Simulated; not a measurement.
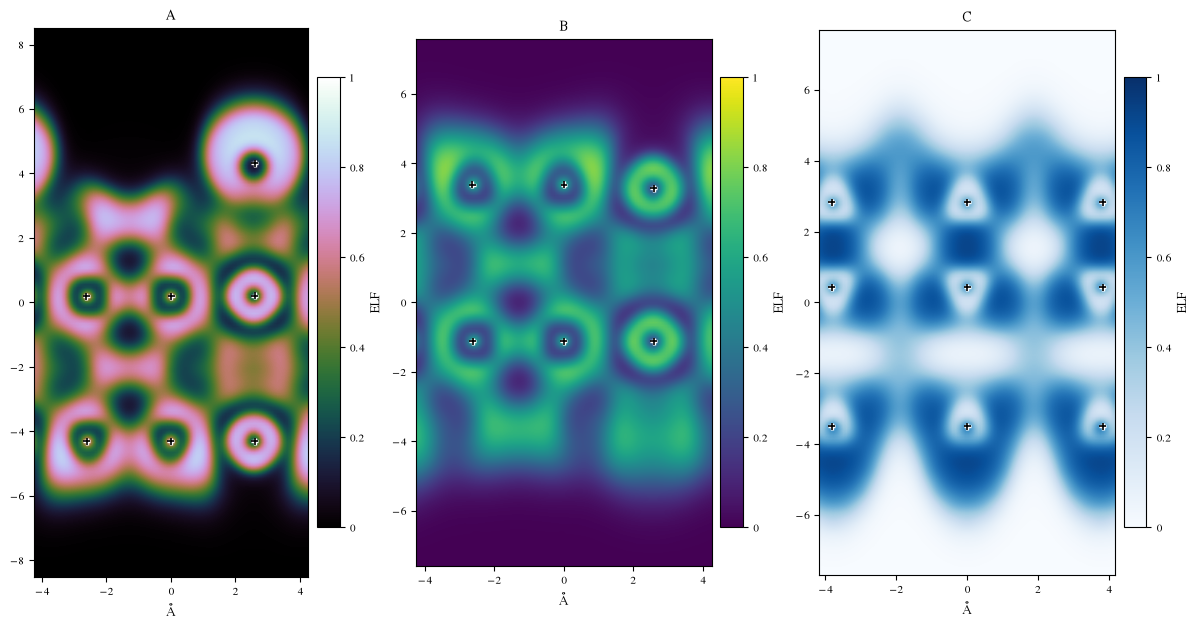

The electron localisation function of 3 systems, each on a plane through atoms (crosses mark nuclei in the plane).

The calculation used DFT PBEsol, scalar-relativistic, plane waves, PAW.

System 1: Si (slab), the (11̄0) plane of the calculation cell, a cut from vacuum to vacuum. Relaxed with some atoms held in place (force components of up to 0.6 eV/Å remain on those).

System 2: Si$_{8}$Mo$_{4}$Se (slab), the (110) plane of the calculation cell, a cut from vacuum to vacuum. Relaxed with some atoms held in place (force components of up to 1.6 eV/Å remain on those); computed without spin polarisation.

```
CELL_PARAMETERS angstrom
4.51144 0.00000 0.00000
-2.25572 3.91069 0.00000
0.00000 0.00000 25.76716
ATOMIC_POSITIONS crystal
Si 0.16494 0.32988 0.32988
Si 0.83506 0.67012 0.32988
Mo 0.50000 0.00000 0.32988
Si 0.66494 0.32988 0.41742
Si 0.33506 0.67012 0.41742
Mo 0.00000 0.00000 0.41742
Si 0.16264 0.32524 0.50460
Si 0.83742 0.67482 0.50459
Mo 0.50002 0.00000 0.50540
Si 0.67704 0.35400 0.59009
Si 0.32303 0.64599 0.59010
Mo 0.00004 0.00002 0.59005
Se 0.50021 0.00013 0.66474
```

System 3: Si$_{2}$Mo (slab), the (110) plane of the calculation cell, a cut from vacuum to vacuum. Relaxed with some atoms held in place (force components of up to 1.2 eV/Å remain on those); computed without spin polarisation.

```cif
data_structure
_symmetry_space_group_name_H-M 'P 1'
_symmetry_Int_Tables_number 1
_cell_length_a 4.5114
_cell_length_b 4.5146
_cell_length_c 23.7672
_cell_angle_alpha 90.000
_cell_angle_beta 90.000
_cell_angle_gamma 119.977
_cell_volume 419.32
loop_
_atom_site_label
_atom_site_type_symbol
_atom_site_fract_x
_atom_site_fract_y
_atom_site_fract_z
_atom_site_occupancy
Si1 Si 0.16494 0.32988 0.35764 1
Si2 Si 0.83506 0.67012 0.35764 1
Mo1 Mo 0.50000 0.00000 0.35764 1
Si3 Si 0.66494 0.32988 0.45255 1
Si4 Si 0.33506 0.67012 0.45255 1
Mo2 Mo 0.00000 0.00000 0.45255 1
Si5 Si 0.16476 0.32952 0.54836 1
Si6 Si 0.83524 0.67048 0.54836 1
Mo3 Mo 0.50000 0.00000 0.54639 1
Si7 Si 0.66263 0.32526 0.64232 1
Si8 Si 0.33737 0.67474 0.64232 1
Mo4 Mo 0.00000 0.00000 0.63828 1
```

Question: Which map belongs to which system?

Answer: Panel A is system 2, Si$_{8}$Mo$_{4}$Se: the plane holds Si, Mo and Se. Panel B is system 3, Si$_{2}$Mo: the plane holds Si and Mo. Si–Mo (2.60 Å): the ELF peaks at about 0.70 in the valence shell of Si, 0.9 Å from its nucleus, and is about 0.40 at the midpoint. Panel C is system 1, Si: the plane holds Si. Si–Si (2.39 Å): the ELF peaks at about 0.90 between the atoms.

Cost: 3 timed runs behind this (PBEsol relaxation; inputs of 6 to 13 atoms) took 16 s to 27 min of wall time each, on 1 to 2 threads of various AMD EPYC and Intel Xeon processors. Launch command of the longest: `dft run input.yaml --threads 1 --pin off --max-ram 2560MiB --backend cpu --events-out ev --progress --plain --runs-dir out`. The hosts were shared, so the times are rough. The program was a development build.
